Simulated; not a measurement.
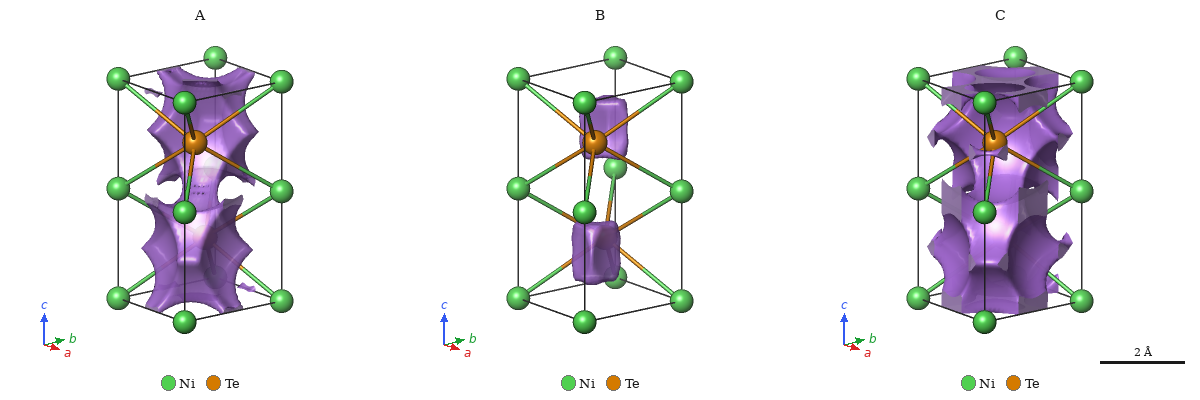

Three surfaces of the space that a probe's centre can reach in NiTe (P6_3/mmc, No. 194), computed for probe radii of 0.15, 0.30, 0.60 Å, in shuffled order. Pale faces close the region where the drawn box cuts it.

Atoms are hard spheres with covalent radii (Cordero): Ni 1.24 Å, Te 1.38 Å.

Source of the atomic positions: a calculation's input that goes back to an entry of the Crystallography Open Database (an earlier step may have relaxed or displaced it).

```yaml
crystal:
  lattice:
    - [3.95700, 0.00000, 0.00000]
    - [-1.97850, 3.42686, 0.00000]
    - [0.00000, 0.00000, 5.35400]
  atoms:
    - { symbol: Ni, position: [0.00000, 0.00000, 0.00000] }
    - { symbol: Ni, position: [0.00000, 0.00000, 0.50000] }
    - { symbol: Te, position: [0.33333, 0.66667, 0.25000] }
    - { symbol: Te, position: [0.66667, 0.33333, 0.75000] }
```

Q: Which panel belongs to which radius, and what does each show?

A: C: 0.15 Å, a three-dimensional network, 30 % of the volume. A: 0.30 Å, a three-dimensional network, 17 % of the volume. B: 0.60 Å, isolated pockets that do not connect across cells, 3 % of the volume. The larger the probe, the smaller the space left to it.

Cost: the r2SCAN single point behind this (4 atoms in its input) needed 36 s of wall time on one thread (processor not recorded). Launch command: `dft run input.yaml --threads 1 --pin off --max-ram 2560MiB --backend cpu --events-out ev --progress --plain --runs-dir out`. The program was a development build.
